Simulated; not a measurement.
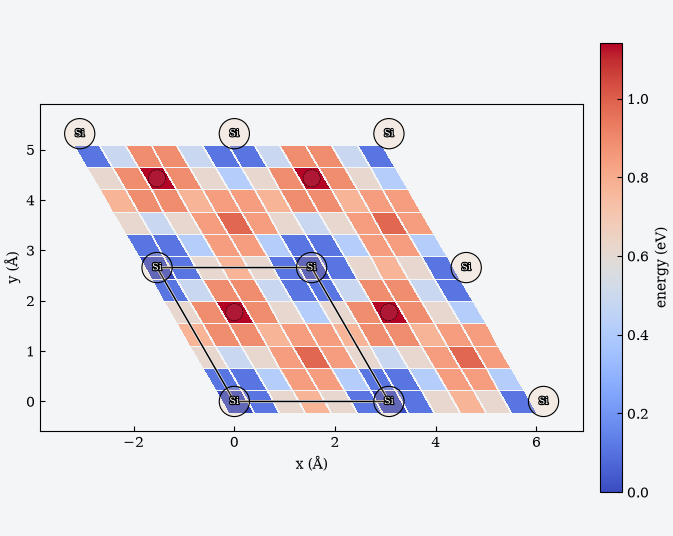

Energy landscape of O on a SiC(001) slab cut from the P6_3mc phase, its upper half relaxed before the scan (32 atoms of substrate and one adsorbate in a 2 × 2 cell). 
- O is moved over the surface cell at a fixed height above a rigid substrate; the origin of the map has the adsorbate above Si29; the height is held at 2.20 Å.
- Places are given modulo a cell vector. The map is drawn in real space over the plane of the surface.
- The grid has 6 × 6 points; 10 points were computed and 26 follow by symmetry.
- Places are given in fractions of the 1 × 1 surface cell.
- Energies: eV, counted from the lowest grid point.
- Energies and slopes of some neighbouring points disagree (a jump in structure or state, or too coarse a mesh). The magnetic moment jumps between some neighbouring points. At a fixed height the lowest place need not be the adsorption site.
- Theory: DFT PBE+D3(BJ), scalar-relativistic, plane waves, PAW. Settings: cutoff 420 eV, k-mesh 6×6×1, gaussian smearing 0.05 eV, spin-polarised.

In the figure: one coloured cell a grid point, labelled circles for the atoms of the top layer and small ones for the second layer, the outline of one cell of the 2 × 2 shown. 

### What does the map say about the system?

The lowest grid point is at the top site over a surface Si atom, (0/6, 0/6) of the cell vectors. The highest grid point, a threefold hollow over a second-layer C atom, (2/6, 4/6) of the cell vectors, lies 1.14 eV above the lowest. At the lowest point the adsorbate has 1 Si at 2.20 Å as nearest neighbours, at the highest 1 C at 2.77 Å and 3 Si at 2.83 Å.

The values on the grid:

```tsv
second ↓, first →	0/6	1/6	2/6	3/6	4/6	5/6
5/6	0.11	0.49	0.89	0.89	0.49	0.11
4/6	0.62	0.89	1.14	0.89	0.62	0.42
3/6	0.77	0.89	0.89	0.77	0.85	0.85
2/6	0.62	0.49	0.62	0.85	0.98	0.85
1/6	0.11	0.11	0.42	0.85	0.85	0.42
0/6	0.00	0.11	0.62	0.77	0.62	0.11
```

Each point was launched as `dft run input.yaml --threads 4 --pin off --max-ram 12288MiB --backend cpu --events-out ev --progress --plain --runs-dir out`. Time for the 10 points that were run: 29 min on 4 threads of Intel(R) Xeon(R) 6975P-C (Granite Rapids), on a shared host.

PAW datasets: the set soft_1.
